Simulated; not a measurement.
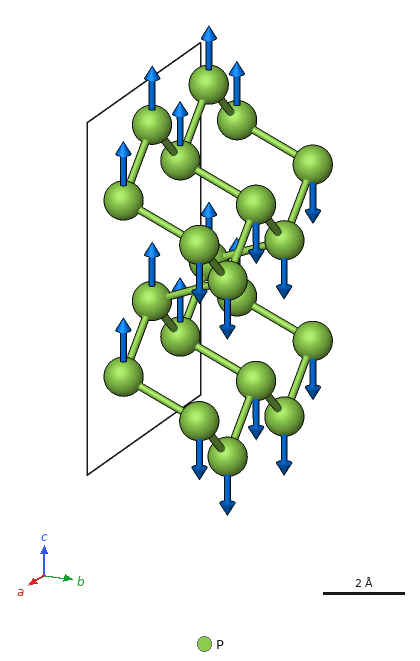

Normal modes of crystalline P, at the zone centre. The optical levels lie at 150, 199, 238, 355, 442, 444, 451, 481 (×2) cm⁻¹. One mode is drawn. The blue arrows give the relative displacements of the atoms. The picture is a ball-and-stick view of the 2 × 2 repeat of the cell, outlined in the plane, without the vacuum, seen from a free direction.

These are results of DFT r2SCAN, scalar-relativistic, plane waves, PAW, not measurements. Settings: plane-wave cutoff 500 eV; k-point mesh 8 × 1 × 6; occupations gaussian; smearing width 0.05 eV; no spin polarisation.

Frequencies are those without the non-analytic (LO–TO) term.

### Which of these frequencies is the drawn mode's?

The level at 238 cm⁻¹. This is the B₃g mode, optical level 3 of 8, counted from below, Raman-active by symmetry. All motion is along c of the drawn cell; atoms of one kind move against one another, with no net shift of their sublattice.

Limits of the set-up: without a dispersion correction the spacing of layers or molecules that only dispersion holds together is unreliable.

Cost: the r2SCAN phonon run behind this took 2.6 min of wall time on 2 threads of Arm Neoverse V1, with a peak memory of 2.5 GiB. Launch command: `dft run input.yaml --threads 2 --pin off --max-ram 5120MiB --backend cpu --events-out ev --progress --plain --runs-dir out`. The host was shared, so the time is rough. The program was a development build.
